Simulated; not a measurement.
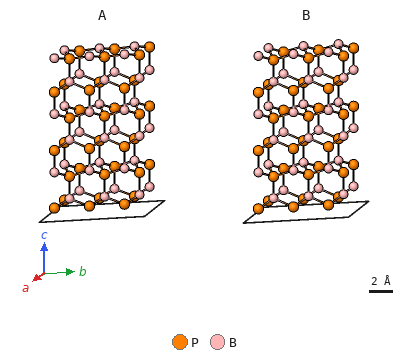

Two geometries of a slab of composition BP (cut from the P6_3mc phase), drawn at one scale. One is the start of a relaxation, the other its converged end. A ball-and-stick model of the 2 × 3 repeat of the cell, outlined in the plane, without the vacuum, seen slightly off an axis.

Level of theory: DFT PBE, scalar-relativistic, plane waves, PAW. (plane-wave cutoff 420 eV; k-point mesh 9 × 9 × 1; occupations gaussian; smearing width 0.05 eV; no spin polarisation; dipole correction; atoms relaxed in a fixed cell; force threshold 0.02 eV/Å; at most 60 steps)

**Which of the two is the end point?**

Structure A is the relaxed one. Case: (0 0 1) slab, atoms relaxed. The slab is the (0 0 1) face of BP. The energy falls by 0.388 eV per cell of the calculation in 5 geometry steps. Largest force component: 2.6 eV/Å at the start, 0.0015 eV/Å at the end. The largest move relative to the layer's centre is that of a B atom, 0.21 Å along the normal (−c). Largest moves by element: B 0.21 Å, P 0.11 Å. The lattice vectors keep their values. Among the contacts that change: B–P 1.986 → 2.098 Å, B–P 1.964 → 1.881 Å, B–P 1.986 → 2.042 Å, B–P 1.964 → 1.928 Å. Among the angles between lasting bonds that change: B–P–B 109.9° → 100.8°, P–B–P 109.1° → 116.6°, B–P–B 109.1° → 116.6°. The run took 3.9 min on 1 thread of Intel(R) Xeon(R) Processor @ 2.50GHz (Skylake/Cascade Lake), on a shared host, peak memory 0.48 GiB.
